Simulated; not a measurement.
**Two runs on WSe2**

System: WSe2 (3 atoms in the cell).
Method of run A: DFT PBEsol+D3(BJ), scalar-relativistic, plane waves, PAW, no spin polarisation.

The structure derives from a Materials Project entry. Text and figures count atoms from 1; the logs count them from 0 in places.

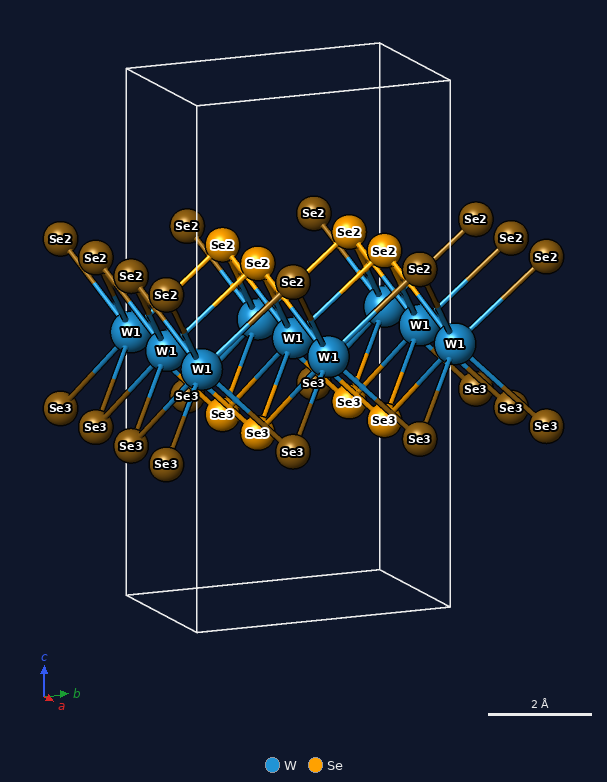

Fig. 1: The input geometry (ball-and-stick view of the 2 × 2 repeat of the cell, with the vacuum cut short, seen slightly off an axis; neighbours outside the cell are drawn fainter; atoms are numbered from 1 in the order of the input). An atom can appear more than once, as a periodic image. Near neighbours in the periodic cell (some may lie outside the picture): W has 6 Se at 2.47 to 2.60 Å; Se has 3 W at 2.47 to 2.60 Å.

## Input file, run A
```yaml
crystal:
  lattice:
    - [3.3179375931, 0.0, 0.0]
    - [-1.6589687966, 2.8734182438, 0.0]
    - [0.0, 0.0, 16.65814242]
  atoms:
    - { symbol: W, position: [0.0301392046, 0.0301392046, 0.0] }
    - { symbol: Se, position: [0.3333333333, 0.6666666667, 0.09978652] }
    - { symbol: Se, position: [0.3333333333, 0.6666666667, 0.90021348] }
basis:
  ecutwfc: 420
kpoints:
  mp_grid: { grid: [12, 12, 2] }
hamiltonian:
  xc: pbesol
  dispersion: d3bj
scf:
  occupations: { method: gaussian, width: 0.05 }
output:
  forces: true
  stress: true
  eigenvalues: true
```

Launched with:
```bash
dft run input.yaml --threads 1 --pin off --max-ram 2560MiB --backend cpu --events-out ev --progress --plain --runs-dir out
```

Hardware: 1 thread of Arm Neoverse V1, 24 GiB of memory available, shared host.

## Output, shortened to warnings, some set-up lines, iterations and results (run A)
```
Basis set: ecut = 420 eV, 3163 PW (Γ), exchange–correlation on 48×48×240 points (8 copies of the dense FFT grid, shifted against one another)
Symmetry: 2 space group operations
k-points: 148 of 288 (time reversal used)
Initial density: superposition of atomic densities (neutral atoms: chi_scale 0, normalization atom), corrected by the library's trained network
[...]
SCF iter   1: F=—  HF=-21107.454604 eV  |F-HF|=—  |Δ(HF+E_count)|=         —  Δρ=3.52e-3  dr2=2.87e-2  ethr=1.77e-3  ⟨swp⟩=8.6  Hψ=19998  notcnv=0
SCF iter   2: F=—  HF=-21107.455369 eV  |F-HF|=—  |Δ(HF+E_count)|=   7.65e-4  Δρ=2.24e-3  dr2=1.09e-2  ethr=6.24e-5  ⟨swp⟩=2.1  Hψ=7023  notcnv=0  defer=148
SCF iter   3: F=—  HF=-21107.454851 eV  |F-HF|=—  |Δ(HF+E_count)|=   5.18e-4  Δρ=1.22e-3  dr2=1.39e-3  ethr=2.36e-5  ⟨swp⟩=2.0  Hψ=5507  notcnv=0
SCF iter   4: F=—  HF=-21107.455811 eV  |F-HF|=—  |Δ(HF+E_count)|=   9.60e-4  Δρ=2.77e-4  dr2=6.47e-5  ethr=3.03e-6  ⟨swp⟩=2.0  Hψ=5254  notcnv=0
SCF iter   5: F=—  HF=-21107.455834 eV  |F-HF|=—  |Δ(HF+E_count)|=   2.33e-5  Δρ=4.42e-5  dr2=1.03e-5  ethr=1.41e-7  ⟨swp⟩=2.7  Hψ=7213  notcnv=0
SCF iter   6: F=—  HF=-21107.455835 eV  |F-HF|=—  |Δ(HF+E_count)|=   2.52e-7  Δρ=1.40e-5  dr2=9.29e-7  ethr=2.24e-8  ⟨swp⟩=2.3  Hψ=5813  notcnv=0
SCF iter   7: F=-21107.455835 eV  HF=-21107.455835 eV  |F-HF|=3.39e-8  |Δ(HF+E_count)|=   5.44e-7  Δρ=3.22e-6  dr2=2.29e-8  ethr=2.17e-10  ⟨swp⟩=5.7  Hψ=19693  notcnv=0
SCF 1 converged in 7 iterations: F = -21107.455835 eV  dr2 = 2.29e-8
SCF converged after 7 iterations
Free energy (F): -21107.455835 eV
Harris-Foulkes:  -21107.455835 eV  (|F-HF|=3.39e-8)
Internal energy: -21107.455835 eV  (E = F + TS)
E sigma→0 (E₀):  -21107.455835 eV
Fermi energy:    2.359649 eV
--- Per-component energies (eV) ---
  E_band       = -1348.744506
  E_kinetic    = 688.427959
  E_local      = -32091.500291  (includes V_loc(G=0)·N_el)
  E_nonlocal   = -1181.027994
  E_hartree    = 15681.586379
  E_xc         = -472.200493
  E_vxc        = -435.215572  (∫ρ·V_xc dr)
  E_paw        = -12172.301650  (= ΣΔE_a)
  E_vpaw       = 307.417298  (= ΣTr[D̂ρ^β])
  E_aug_tail   = -0.001250  (compensation charges beyond the density's cutoff)
  E_ewald      = 8438.163508
  E_disp       = -0.840695  (pairwise vdW)
  E_core_change = 2.238693  (= ΣΔE_core)
  E_smearing   = -0.000000  (= −TS)
  E_closure    = -0.000000  (closes the sum)
  Σ components = -21107.455835   (vs F -21107.455835, Δ=0.00e0)
--- Forces (eV/Å), atoms counted from 1 ---
  atom   1  W     -0.86255931    -1.59587826     0.00000000
  atom   2  Se     0.43127892     0.79793766    -0.08211544
  atom   3  Se     0.43127892     0.79793766     0.08211544
  max |Σ_I F_I| component: 2.95e-6 eV/Å
--- Stress (GPa, compression-positive) ---
       -2.760265      -0.361609       0.000000
       -0.361609      -1.554252       0.000000
        0.000000       0.000000      -0.296461
  P = ⅓ Tr σ = -1.5370 GPa (-15.370 kbar)
```

Run B used a changed input.

## The two runs side by side

| quantity | run A | run B |
| --- | --- | --- |
| outcome | converged | converged |
| free energy per atom (eV) | −7035.8186 | −7035.8319 |
| gap on the mesh (eV) | 1.51 | 1.51 |
| pressure (GPa) | −1.54 | −1.63 |
| largest force (eV/Å) | 1.814 | 1.364 |
| SCF iterations | 7 | 7 |
| irreducible k-points | 148 | 148 |
| plane waves at Γ | 3163 | 3163 |
| wall time (shared host) | 48 s | 47 s |

Which change of the input explains these differences?

The change (lines with − go, lines with + come):
```diff
-    - { symbol: W, position: [0.0301392046, 0.0301392046, 0.0] }
+    - { symbol: W, position: [-0.0226044035, -0.0226044035, 0.0] }
```

With the same functional and potentials, run B lies 13.2 meV per atom lower. The largest force goes from 1.814 to 1.364 eV/Å. The number of SCF iterations is the same.

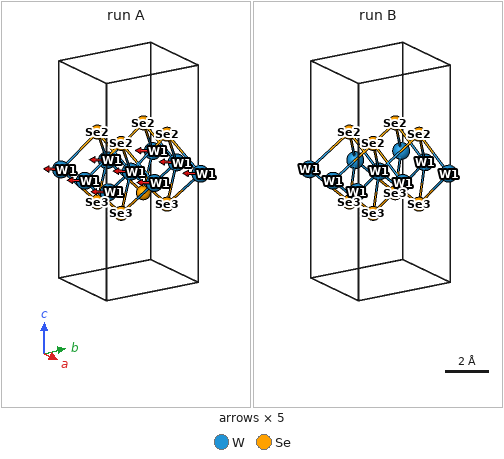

Fig. 2: The two input geometries at one scale (ball-and-stick view of the 2 × 2 repeat of the cell, with the vacuum cut short, seen slightly off an axis). The red arrows on the first give the shifts of the atoms relative to the cell, magnified 5 times. The largest move is that of W1, 0.18 Å. Se stays in place. The lattice vectors keep their values. Among the contacts that change: W1–Se2 2.603 → 2.488 Å.

## Output, shortened to warnings, some set-up lines, iterations and results (run B)
```
Basis set: ecut = 420 eV, 3163 PW (Γ), exchange–correlation on 48×48×240 points (8 copies of the dense FFT grid, shifted against one another)
Symmetry: 2 space group operations
k-points: 148 of 288 (time reversal used)
Initial density: superposition of atomic densities (neutral atoms: chi_scale 0, normalization atom), corrected by the library's trained network
[...]
SCF iter   1: F=—  HF=-21107.494157 eV  |F-HF|=—  |Δ(HF+E_count)|=         —  Δρ=3.50e-3  dr2=2.76e-2  ethr=1.77e-3  ⟨swp⟩=8.6  Hψ=19976  notcnv=0
SCF iter   2: F=—  HF=-21107.495028 eV  |F-HF|=—  |Δ(HF+E_count)|=   8.71e-4  Δρ=2.21e-3  dr2=1.05e-2  ethr=6.00e-5  ⟨swp⟩=2.1  Hψ=7064  notcnv=0  defer=148
SCF iter   3: F=—  HF=-21107.494563 eV  |F-HF|=—  |Δ(HF+E_count)|=   4.65e-4  Δρ=1.22e-3  dr2=1.35e-3  ethr=2.29e-5  ⟨swp⟩=2.0  Hψ=5501  notcnv=0
SCF iter   4: F=—  HF=-21107.495538 eV  |F-HF|=—  |Δ(HF+E_count)|=   9.75e-4  Δρ=2.76e-4  dr2=6.22e-5  ethr=2.93e-6  ⟨swp⟩=2.0  Hψ=5249  notcnv=0
SCF iter   5: F=—  HF=-21107.495557 eV  |F-HF|=—  |Δ(HF+E_count)|=   1.84e-5  Δρ=4.35e-5  dr2=9.10e-6  ethr=1.35e-7  ⟨swp⟩=2.6  Hψ=6689  notcnv=0
SCF iter   6: F=—  HF=-21107.495557 eV  |F-HF|=—  |Δ(HF+E_count)|=   6.59e-7  Δρ=1.38e-5  dr2=8.20e-7  ethr=1.98e-8  ⟨swp⟩=2.4  Hψ=6210  notcnv=0
SCF iter   7: F=-21107.495558 eV  HF=-21107.495558 eV  |F-HF|=3.38e-8  |Δ(HF+E_count)|=   5.33e-7  Δρ=3.07e-6  dr2=2.22e-8  ethr=2.17e-10  ⟨swp⟩=5.6  Hψ=19299  notcnv=0
SCF 1 converged in 7 iterations: F = -21107.495558 eV  dr2 = 2.22e-8
SCF converged after 7 iterations
Free energy (F): -21107.495558 eV
Harris-Foulkes:  -21107.495558 eV  (|F-HF|=3.38e-8)
Internal energy: -21107.495558 eV  (E = F + TS)
E sigma→0 (E₀):  -21107.495558 eV
Fermi energy:    2.354065 eV
--- Per-component energies (eV) ---
  E_band       = -1348.734356
  E_kinetic    = 688.339385
  E_local      = -32090.195497  (includes V_loc(G=0)·N_el)
  E_nonlocal   = -1181.043094
  E_hartree    = 15680.983746
  E_xc         = -472.180124
  E_vxc        = -435.190400  (∫ρ·V_xc dr)
  E_paw        = -12172.302472  (= ΣΔE_a)
  E_vpaw       = 307.407182  (= ΣTr[D̂ρ^β])
  E_aug_tail   = -0.001251  (compensation charges beyond the density's cutoff)
  E_ewald      = 8437.505764
  E_disp       = -0.840707  (pairwise vdW)
  E_core_change = 2.238693  (= ΣΔE_core)
  E_smearing   = -0.000000  (= −TS)
  E_closure    = -0.000000  (closes the sum)
  Σ components = -21107.495558   (vs F -21107.495558, Δ=0.00e0)
--- Forces (eV/Å), atoms counted from 1 ---
  atom   1  W      0.70664701     1.16681820     0.00000000
  atom   2  Se    -0.35332305    -0.58340830    -0.12949452
  atom   3  Se    -0.35332305    -0.58340830     0.12949452
  max |Σ_I F_I| component: 1.60e-6 eV/Å
--- Stress (GPa, compression-positive) ---
       -1.757382       0.256675       0.000000
        0.256675      -2.672894       0.000000
        0.000000       0.000000      -0.455374
  P = ⅓ Tr σ = -1.6285 GPa (-16.285 kbar)
```

For both runs: Spin–orbit coupling is left out, which matters for W.
